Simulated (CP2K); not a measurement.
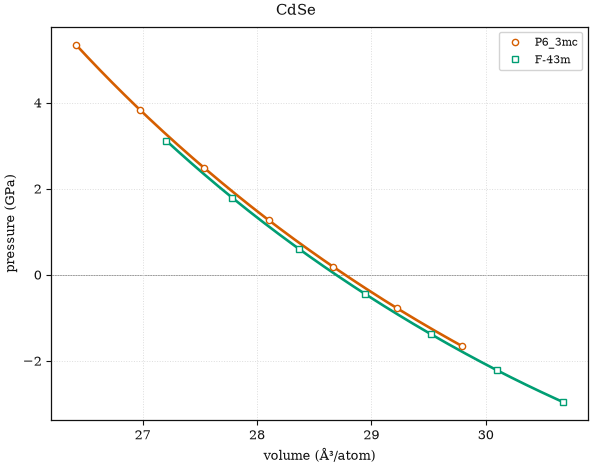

The plot gives the computed pressure against volume, with one curve for each structure, for CdSe.

Method: DFT in Gaussian orbitals with a plane-wave density, no spin polarisation; energies at scaled volumes of the given cell, shape and fractions fixed, counted from the fit's minimum, third-order Birch-Murnaghan fit (CP2K 2026.2). Level: PBEsol.

- occupations: Fermi–Dirac
- smearing width: 0.05 eV
- potentials: GTH PBE with UZH TZVP basis
- density cutoff: 6123 eV

Settings that differ: P6_3mc: k mesh 7×7×4; F-43m: k mesh 8×8×8.

The numbers behind the figure:

P6_3mc:
| volume (Å³/atom) | pressure (GPa) |
| --- | --- |
| 26.42 | 5.35 |
| 26.98 | 3.83 |
| 27.54 | 2.48 |
| 28.10 | 1.27 |
| 28.66 | 0.19 |
| 29.23 | −0.78 |
| 29.79 | −1.65 |

F-43m:
| volume (Å³/atom) | pressure (GPa) |
| --- | --- |
| 27.21 | 3.12 |
| 27.78 | 1.79 |
| 28.36 | 0.61 |
| 28.94 | −0.44 |
| 29.52 | −1.38 |
| 30.10 | −2.22 |
| 30.68 | −2.96 |

Note: shape and atomic fractions are frozen while scaling, which makes layered, chain and framework solids too stiff.

Timing: of two timed runs behind this (PBEsol equation of state; inputs of 2 to 4 atoms), the shorter took 95 s of wall time and the longer 4.6 min, on 1 to 4 threads of Arm Neoverse V1 or Intel Xeon Platinum 8375C (Ice Lake). The hosts were shared with other jobs, which can slow a run.
